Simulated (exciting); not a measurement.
# Energy of TaW along an even scaling of the cell

System: TaW (Cmmm, 2 atoms in the cell).
Method: Kohn-Sham DFT of a periodic cell, PBEsol, all-electron LAPW+lo, shipped species files, no spin polarisation (exciting sodium).

The 7 runs differ only in the geometry, by an even scaling of the cell at fixed fractional positions. The structure derives from a Materials Project entry.

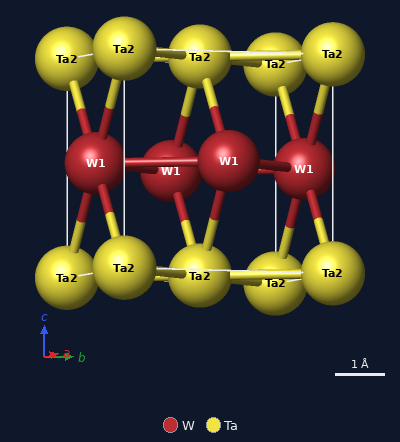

Figure 1. The structure of run 4 (ball-and-stick view of the cell 2 times as large as that of the calculation, set on its symmetry axes, seen at an oblique angle; atoms are numbered from 1 in the order of the input).

### Input of run 4
```
<input>
  <title>TaW</title>
  <structure speciespath="./" tshift="false">
    <crystal scale="1">
      <basevect>3.050261342974 -4.359646357528 0.000000000000</basevect>
      <basevect>3.050261342974 4.359646357528 0.000000000000</basevect>
      <basevect>0.000000000000 0.000000000000 8.544204695218</basevect>
    </crystal>
    <species speciesfile="W.xml" rmt="2.3">
      <atom coord="0.500000000000 0.500000000000 0.500000000000"/>
    </species>
    <species speciesfile="Ta.xml" rmt="2.3">
      <atom coord="0.000000000000 0.000000000000 0.000000000000"/>
    </species>
  </structure>
  <groundstate do="fromscratch" ngridk="10 10 6" rgkmax="9" gmaxvr="14" lmaxapw="10" lmaxmat="10" lmaxvr="8" xctype="GGA_PBE_SOL" stype="Fermi Dirac" swidth="0.00183747" nempty="18" ValenceRelativity="iora*" epsengy="1e-05" epspot="1e-05" maxscl="60" tforce="true" outputlevel="normal"/>
</input>
```

Command:
```bash
OMP_NUM_THREADS=1 exciting_smp
```

Run 5 has the same physical settings and fractional positions; its lattice vectors (Å) are:
```
   1.624819   -2.322304    0.000000
   1.624819    2.322304    0.000000
   0.000000    0.000000    4.551342
```

### Results, with one run withheld

```tsv
run	volume per atom (Å³)	free energy per atom, from the lowest run given (meV)
1	15.827	25.16
2	16.163	6.18
3	16.500	0.00
4	16.837	5.33
5	17.174	?
6	17.510	44.76
7	17.847	77.67
```

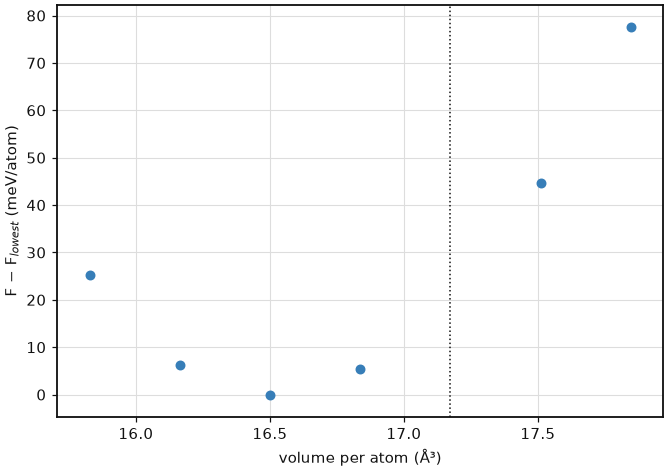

Figure 2. Free energy per atom of the runs given; the dotted line marks run 5.

Fit the runs given and predict run 5.

A cubic polynomial in V^(−2/3) (the Birch–Murnaghan form), fitted to the 6 runs given, misses them by at most 0.17 meV per atom. With x = V^(−2/3) − 0.15272 Å⁻², it reads F = 2.9454 − 3866.1 x + 1.2794e+06 x² + 1.3007e+06 x³ (meV per atom). At run 5 it gives 20.50 meV per atom, and the run itself gives 20.42. The fit has its minimum at 16.510 Å³ per atom, where V d²F/dV² gives 264 GPa. Cell shape and fractional positions are held, so this is the stiffness under even scaling; the relaxed bulk modulus wasn't computed.

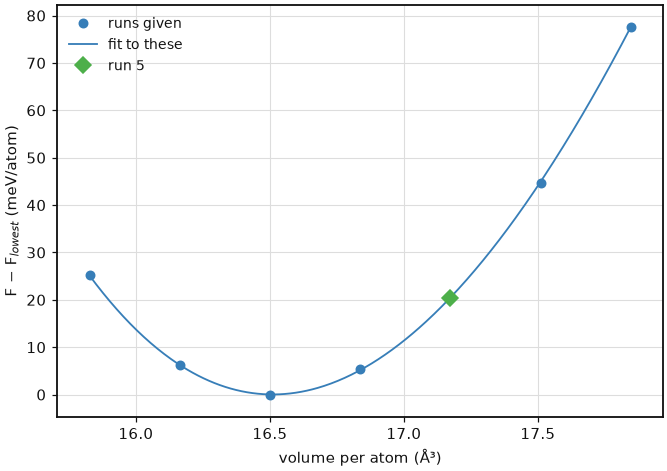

Figure 3. The fit and the withheld run.

### Some lines of the output (run 5)
```
[...]
 Total energy                               :    -31782.88300491
 DOS at Fermi energy (states/Ha/cell)       :        49.36338958
 Absolute change in total energy   (target) :  0.241522E-03  ( 0.100000E-04)
 Total energy                               :    -31782.88302198
 DOS at Fermi energy (states/Ha/cell)       :        49.36342994
 Absolute change in total energy   (target) :  0.170697E-04  ( 0.100000E-04)
 Total energy                               :    -31782.88302437
 DOS at Fermi energy (states/Ha/cell)       :        49.36342718
 Absolute change in total energy   (target) :  0.239227E-05  ( 0.100000E-04)
 Total energy                               :    -31782.88302592
 DOS at Fermi energy (states/Ha/cell)       :        49.36342477
 Absolute change in total energy   (target) :  0.155266E-05  ( 0.100000E-04)
 Total energy                               :    -31782.88302530
 DOS at Fermi energy (states/Ha/cell)       :        49.36342417
```

Notes: Spin–orbit coupling is left out, which matters for Ta and W.

Wall-clock times with 2 atoms in the input: PBEsol equation of state (6 runs), 6.8 to 7.2 min each; PBEsol single point, 8.2 min. They ran on one thread of Intel Xeon at 2.5 GHz (Skylake/Cascade Lake). The times give a sense of scale, and aren't a controlled comparison. The hosts were shared, so the times are rough.
